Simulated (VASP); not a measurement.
CeTe$_{2}$: band-structure run (part 2 of 2)

Continued. System: CeTe$_{2}$ (P4/nmm, 6 atoms in the cell). Method: Kohn-Sham DFT of a periodic cell, LAK, VASP PAW PBE potentials, recommended (VASP 6.6.1); cutoff 520 eV, 6×6×3 k-mesh, fermi-dirac of 0.05 eV, collinear spins. The structure derives from an entry of the Crystallography Open Database. The run did not end well.

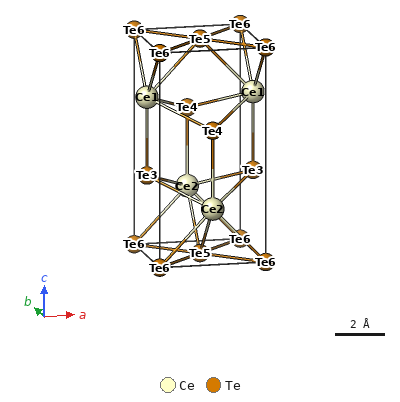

The structure as given in the input (ball-and-stick view of the cell of the calculation, seen slightly off an axis; atoms are numbered from 1 in the order of the input).

Parts of OUTCAR, continued
```
 k-point     3 :       0.3333    0.0000    0.0000
  band No.  band energies     occupation
      1     -28.6198      1.00000
      2     -28.6186      1.00000
      3     -11.1393      1.00000
      4     -11.1047      1.00000
      5     -11.0956      1.00000
      6     -11.0482      1.00000
      7     -10.9530      1.00000
      8     -10.9459      1.00000
      9      -5.3251      1.00000
     10      -3.5860      1.00000
     11      -3.3539      1.00000
     12      -2.9586      1.00000
     13       2.7751      1.00000
     14       3.5186      1.00000
     15       3.9038      1.00000
     16       4.0452      1.00000
     17       4.9860      1.00000
     18       5.0851      1.00000
     19       5.2023      1.00000
     20       5.3890      1.00000
     21       5.4936      1.00000
     22       6.2837      1.00000
     23       6.4608      1.00000
     24       6.4799      1.00000
     25       7.1136      0.99996
     26       7.3241      0.99730
     27       8.3806      0.00000
     28       8.3895      0.00000
     29       8.4049      0.00000

 k-point     4 :       0.5000    0.0000    0.0000
  band No.  band energies     occupation
      1     -28.6178      1.00000
      2     -28.6178      1.00000
      3     -11.1478      1.00000
      4     -11.1478      1.00000
      5     -11.0780      1.00000
      6     -11.0780      1.00000
      7     -10.9445      1.00000
      8     -10.9445      1.00000
      9      -4.5476      1.00000
     10      -4.5476      1.00000
     11      -3.0824      1.00000
     12      -3.0824      1.00000
     13       3.1207      1.00000
     14       3.1207      1.00000
     15       4.4690      1.00000
     16       4.4690      1.00000
     17       5.1696      1.00000
     18       5.1696      1.00000
     19       5.2449      1.00000
     20       5.2449      1.00000
     21       5.4201      1.00000
     22       5.4201      1.00000
     23       5.7372      1.00000
     24       5.7372      1.00000
     25       7.1837      0.99984
     26       7.1837      0.99984
     27       8.3966      0.00000
     28       8.3970      0.00000
     29       8.4019      0.00000

 k-point     5 :       0.1667    0.1667    0.0000
  band No.  band energies     occupation
      1     -28.6216      1.00000
      2     -28.6198      1.00000
      3     -11.1703      1.00000
      4     -11.0406      1.00000
      5     -11.0114      1.00000
      6     -11.0084      1.00000
      7     -11.0081      1.00000
      8     -10.9865      1.00000
      9      -5.6639      1.00000
     10      -3.5244      1.00000
     11      -2.9860      1.00000
     12      -2.9209      1.00000
     13       2.2525      1.00000
     14       2.9085      1.00000
     15       4.1437      1.00000
     16       4.4337      1.00000
     17       4.7042      1.00000
     18       4.8839      1.00000
     19       5.2906      1.00000
     20       5.4252      1.00000
     21       6.1317      1.00000
     22       6.2825      1.00000
     23       6.7592      1.00000
     24       7.0820      0.99998
     25       7.1169      0.99996
     26       8.3151      0.00000
     27       8.3292      0.00000
     28       8.3554      0.00000
     29       8.5161      0.00000

 [... the levels of 14 k-points are left out ...]

 k-point    20 :       0.5000    0.5000    0.3333
  band No.  band energies     occupation
      1     -28.6123      1.00000
      2     -28.6123      1.00000
      3     -11.1122      1.00000
      4     -11.1122      1.00000
      5     -11.0813      1.00000
      6     -11.0813      1.00000
      7     -11.0372      1.00000
      8     -11.0372      1.00000
      9      -4.1797      1.00000
     10      -4.1797      1.00000
     11      -3.1887      1.00000
     12      -3.1887      1.00000
     13       1.3256      1.00000
     14       1.3256      1.00000
     15       3.9405      1.00000
     16       3.9405      1.00000
     17       4.2689      1.00000
     18       4.2689      1.00000
     19       5.3611      1.00000
     20       5.3611      1.00000
     21       5.8554      1.00000
     22       5.8554      1.00000
     23       6.9897      1.00000
     24       6.9897      1.00000
     25       8.3594      0.00000
     26       8.3594      0.00000
     27       8.4223      0.00000
     28       8.4233      0.00000
     29       8.4319      0.00000
 Fermi energy:         7.6197493835

 spin component 2

 k-point     1 :       0.0000    0.0000    0.0000
  band No.  band energies     occupation
      1     -28.0440      1.00000
      2     -28.0416      1.00000
      3     -10.8046      1.00000
      4     -10.6051      1.00000
      5     -10.5410      1.00000
      6     -10.5410      1.00000
      7     -10.5252      1.00000
      8     -10.5252      1.00000
      9      -6.0278      1.00000
     10      -3.7273      1.00000
     11      -3.1193      1.00000
     12      -2.2418      1.00000
     13       2.6681      1.00000
     14       2.6681      1.00000
     15       2.9391      1.00000
     16       4.2275      1.00000
     17       5.0473      1.00000
     18       5.3325      1.00000
     19       5.3325      1.00000
     20       6.6118      1.00000
     21       6.6118      1.00000
     22       7.1764      0.99986
     23       8.2270      0.00001
     24       8.3652      0.00000
     25       8.3652      0.00000
     26       8.5949      0.00000
     27       9.2042      0.00000
     28       9.2896      0.00000
     29       9.3356      0.00000

 k-point     2 :       0.1667    0.0000    0.0000
  band No.  band energies     occupation
      1     -28.0424      1.00000
      2     -28.0400      1.00000
      3     -10.7781      1.00000
      4     -10.6058      1.00000
      5     -10.5896      1.00000
      6     -10.5786      1.00000
      7     -10.5344      1.00000
      8     -10.5208      1.00000
      9      -5.8482      1.00000
     10      -3.6318      1.00000
     11      -3.0609      1.00000
     12      -2.6833      1.00000
     13       2.8221      1.00000
     14       2.8851      1.00000
     15       3.1376      1.00000
     16       4.3636      1.00000
     17       4.8681      1.00000
     18       5.1703      1.00000
     19       5.2628      1.00000
     20       6.1247      1.00000
     21       6.1720      1.00000
     22       7.0364      0.99999
     23       7.6435      0.38322
     24       7.8742      0.00612
     25       8.6877      0.00000
     26       8.8623      0.00000
     27       9.1881      0.00000
     28       9.2979      0.00000
     29       9.3267      0.00000

 k-point     3 :       0.3333    0.0000    0.0000
  band No.  band energies     occupation
      1     -28.0388      1.00000
      2     -28.0374      1.00000
      3     -10.7198      1.00000
      4     -10.6869      1.00000
      5     -10.6763      1.00000
      6     -10.6140      1.00000
      7     -10.5205      1.00000
      8     -10.5127      1.00000
      9      -5.3425      1.00000
     10      -3.6186      1.00000
     11      -3.3863      1.00000
     12      -3.0006      1.00000
     13       2.8042      1.00000
     14       3.5175      1.00000
     15       3.9492      1.00000
     16       4.0662      1.00000
     17       5.0040      1.00000
     18       5.0965      1.00000
     19       5.1904      1.00000
     20       5.3858      1.00000
     21       5.5701      1.00000
     22       6.3012      1.00000
     23       6.5193      1.00000
     24       6.6519      1.00000
     25       9.1266      0.00000
     26       9.1570      0.00000
     27       9.3058      0.00000
     28       9.3062      0.00000
     29       9.3145      0.00000

 k-point     4 :       0.5000    0.0000    0.0000
  band No.  band energies     occupation
      1     -28.0366      1.00000
      2     -28.0366      1.00000
      3     -10.7342      1.00000
      4     -10.7342      1.00000
      5     -10.6486      1.00000
      6     -10.6486      1.00000
      7     -10.5111      1.00000
      8     -10.5111      1.00000
      9      -4.5722      1.00000
     10      -4.5722      1.00000
     11      -3.1188      1.00000
     12      -3.1188      1.00000
     13       3.1574      1.00000
     14       3.1574      1.00000
     15       4.4680      1.00000
     16       4.4680      1.00000
     17       5.1950      1.00000
     18       5.1950      1.00000
     19       5.3087      1.00000
     20       5.3087      1.00000
     21       5.4062      1.00000
     22       5.4062      1.00000
     23       5.7666      1.00000
     24       5.7666      1.00000
     25       9.2193      0.00000
     26       9.2193      0.00000
     27       9.3061      0.00000
     28       9.3061      0.00000
     29       9.3580      0.00000

 k-point     5 :       0.1667    0.1667    0.0000
  band No.  band energies     occupation
      1     -28.0407      1.00000
      2     -28.0386      1.00000
      3     -10.7544      1.00000
      4     -10.6057      1.00000
      5     -10.5858      1.00000
      6     -10.5810      1.00000
      7     -10.5805      1.00000
      8     -10.5565      1.00000
      9      -5.6790      1.00000
     10      -3.5566      1.00000
     11      -3.0332      1.00000
     12      -2.9584      1.00000
     13       2.2499      1.00000
     14       2.9309      1.00000
     15       4.1664      1.00000
     16       4.4272      1.00000
     17       4.8064      1.00000
     18       4.9034      1.00000
     19       5.2914      1.00000
     20       5.4104      1.00000
     21       6.1657      1.00000
     22       6.4277      1.00000
     23       6.8002      1.00000
     24       8.6848      0.00000
     25       8.9734      0.00000
     26       9.0058      0.00000
     27       9.2409      0.00000
     28       9.2843      0.00000
     29       9.3005      0.00000

 [... the levels of 14 k-points are left out ...]

 k-point    20 :       0.5000    0.5000    0.3333
  band No.  band energies     occupation
      1     -28.0306      1.00000
      2     -28.0306      1.00000
      3     -10.6925      1.00000
      4     -10.6925      1.00000
      5     -10.6570      1.00000
      6     -10.6570      1.00000
      7     -10.6032      1.00000
      8     -10.6032      1.00000
      9      -4.2124      1.00000
     10      -4.2124      1.00000
     11      -3.2454      1.00000
     12      -3.2454      1.00000
     13       1.3257      1.00000
     14       1.3257      1.00000
     15       3.9669      1.00000
     16       3.9669      1.00000
     17       4.3073      1.00000
     18       4.3073      1.00000
     19       5.3598      1.00000
     20       5.3598      1.00000
     21       5.9076      1.00000
     22       5.9076      1.00000
     23       9.2636      0.00000
     24       9.2637      0.00000
     25       9.2717      0.00000
     26       9.2717      0.00000
     27       9.3197      0.00000
     28       9.3203      0.00000
     29       9.3517      0.00000

------------------------ aborting loop because EDIFF is reached ----------------------------------------

 total charge

# of ion       s       p       d       f       tot
--------------------------------------------------
    1        2.168   5.776   0.640   1.140   9.723
    2        2.168   5.776   0.640   1.140   9.723
    3        1.284   2.074   0.014   0.000   3.371
    4        1.284   2.074   0.014   0.000   3.371
    5        1.338   1.943   0.046   0.000   3.327
    6        1.338   1.943   0.046   0.000   3.327
--------------------------------------------------
tot          9.579  19.584   1.400   2.279  32.843

 magnetization (x)

# of ion       s       p       d       f       tot
--------------------------------------------------
    1        0.038  -0.015   0.026   0.974   1.024
    2        0.038  -0.015   0.026   0.974   1.024
    3       -0.003  -0.033   0.000   0.000  -0.036
    4       -0.003  -0.033   0.000   0.000  -0.036
    5       -0.004  -0.023   0.001   0.000  -0.026
    6       -0.004  -0.023   0.001   0.000  -0.026
--------------------------------------------------
tot          0.063  -0.142   0.055   1.947   1.923

  FORCE on cell =-STRESS in cart. coord.  units (eV):
  Direction    XX          YY          ZZ          XY          YZ          ZX
  --------------------------------------------------------------------------------------
  -------------------------------------------------------------------------------------
  Total        4.3433000      4.3433000      5.4976600      0.0000000      0.0000000      0.0000000
  in kB       37.3472566     37.3472566     47.2733910      0.0000000      0.0000000      0.0000000
  external PRESSURE =      40.6559681 kB  Pullay stress =       0.0000000 kB

 VOLUME and BASIS-vectors are now :
 -----------------------------------------------------------------------------
  energy-cutoff  :      520.00
  volume of cell :      186.33
      direct lattice vectors                 reciprocal lattice vectors
     4.520000000  0.000000000  0.000000000     0.221238938  0.000000000  0.000000000
     0.000000000  4.520000000  0.000000000     0.000000000  0.221238938  0.000000000
     0.000000000  0.000000000  9.120000000     0.000000000  0.000000000  0.109649123

 POSITION                                       TOTAL-FORCE (eV/Angst)
 -----------------------------------------------------------------------------------
      0.00000      2.26000      6.74880        -0.000000      0.000000     -0.959721
      2.26000      0.00000      2.37120         0.000000      0.000000      0.959721
      0.00000      2.26000      3.42000        -0.000000      0.000000     -0.316195
      2.26000      0.00000      5.70000        -0.000000     -0.000000      0.316195
      2.26000      2.26000      0.00000         0.000000      0.000000     -0.000000
      0.00000      0.00000      0.00000        -0.000000     -0.000000     -0.000000
 -----------------------------------------------------------------------------------
    total drift:                                0.000000      0.000000      0.000000

  FREE ENERGIE OF THE ION-ELECTRON SYSTEM (eV)
  ---------------------------------------------------
  free  energy   TOTEN  =       188.9596906518 eV

  energy  without entropy=      188.9735311221  energy(sigma->0) =      188.96661089
```

This output came from the following input.

INCAR
```
  PREC = Accurate
  ENCUT = 520
  EDIFF = 1E-6
  ISMEAR = -1
  SIGMA = 0.05
  LREAL = F
  LASPH = T
  NELM = 120
  ALGO = Normal
  ISIF = 2
  LWAVE = F
  LCHARG = F
  ISPIN = 2
  MAGMOM = 1 1 0 0 0 0
  LORBIT = 11
  LMAXMIX = 6
  METAGGA = LAK
  LMIXTAU = T
```

KPOINTS
```
Automatic mesh
0
Gamma
  6 6 3
```

KPOINTS_OPT
```
path GXMGZRAZ,XR,MA
15
line-mode
reciprocal
 0.0000000000  0.0000000000  0.0000000000  G
 0.0000000000  0.5000000000  0.0000000000  X

 0.0000000000  0.5000000000  0.0000000000  X
 0.5000000000  0.5000000000  0.0000000000  M

 0.5000000000  0.5000000000  0.0000000000  M
 0.0000000000  0.0000000000  0.0000000000  G

 0.0000000000  0.0000000000  0.0000000000  G
 0.0000000000  0.0000000000  0.5000000000  Z

 0.0000000000  0.0000000000  0.5000000000  Z
 0.0000000000  0.5000000000  0.5000000000  R

 0.0000000000  0.5000000000  0.5000000000  R
 0.5000000000  0.5000000000  0.5000000000  A

 0.5000000000  0.5000000000  0.5000000000  A
 0.0000000000  0.0000000000  0.5000000000  Z

 0.0000000000  0.5000000000  0.0000000000  X
 0.0000000000  0.5000000000  0.5000000000  R

 0.5000000000  0.5000000000  0.0000000000  M
 0.5000000000  0.5000000000  0.5000000000  A
```

POSCAR
```
CeTe2
1.0
    4.5200000000      0.0000000000      0.0000000000
    0.0000000000      4.5200000000      0.0000000000
    0.0000000000      0.0000000000      9.1200000000
Ce Te
2 4
Direct
    0.0000000000      0.5000000000      0.7400000000
    0.5000000000      0.0000000000      0.2600000000
    0.0000000000      0.5000000000      0.3750000000
    0.5000000000      0.0000000000      0.6250000000
    0.5000000000      0.5000000000      0.0000000000
    0.0000000000      0.0000000000      0.0000000000
```

Launched with:
```bash
cat potpaw_PBE.64/Ce/POTCAR potpaw_PBE.64/Te/POTCAR > POTCAR
mpirun -np 1 vasp_std > vasp.out
```

What the run reported

- outcome: stopped at the time limit
- space group (tolerance 0.01 Å): P4/nmm (129)
- hardware: 1 thread of Intel Xeon (Granite Rapids), 64 GiB of memory available, shared host
- wall time: 16 min

What went wrong

The run was cut off by its time limit, so the output is incomplete.
